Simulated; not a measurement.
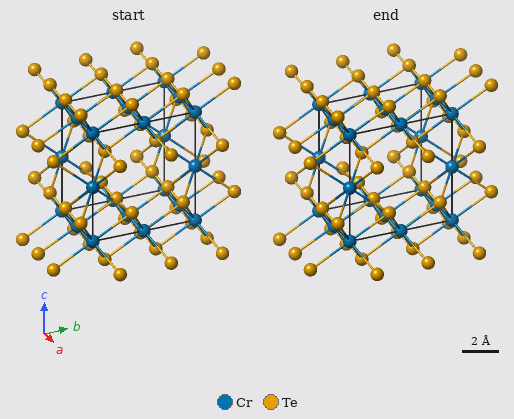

The structure of crystalline Cr5Te8 (built on the database_164 type) before (left) and after (right) a relaxation, at one scale.

The picture is a ball-and-stick view of the cell of the calculation, seen slightly off an axis.

Case: structure listed in a database for this formula (P-3m1, No. 164).

These are results of DFT PBE, scalar-relativistic, plane waves, PAW, not measurements. (plane-wave cutoff 420 eV; k-point mesh 6 × 6 × 6; occupations gaussian; smearing width 0.1 eV; collinear spin; cell and atoms relaxed; force threshold 0.01 eV/Å; at most 80 steps)

**Summarise the run.**

The largest moves relative to the cell, 0.013 Å, are those of Te atoms. Cr stays in place. The drawn cell changes as follows: a = b 7.876 → 7.872 Å (−0.1 %), c 6.271 → 6.174 Å (−1.5 %); the volume changes by −1.7 %. Among the contacts that change: Cr–Te 2.780 → 2.762 Å, Cr–Te 2.745 → 2.736 Å, Cr–Te 2.720 → 2.713 Å. The space group stays P-3m1 (No. 164). After 3 accepted moves (4 points after the start) the energy has fallen by 1.0 meV per atom. Largest force component: 0.057 eV/Å at the start, 0.0011 eV/Å at the end. Pressure: −0.63 GPa at the start and −0.01 GPa at the end. The SCF was repeated once at an unchanged geometry on a basis and grid sized afresh for the cell, which shifted the energy by 0.1 meV per atom at most. The run may lie on a higher electronic state than the lowest, so the end point isn't shown to be the ground-state structure. The run took 2.9 min on 4 threads of Intel(R) Xeon(R) 6975P-C (Granite Rapids) (shared host), peak memory 2.7 GiB.
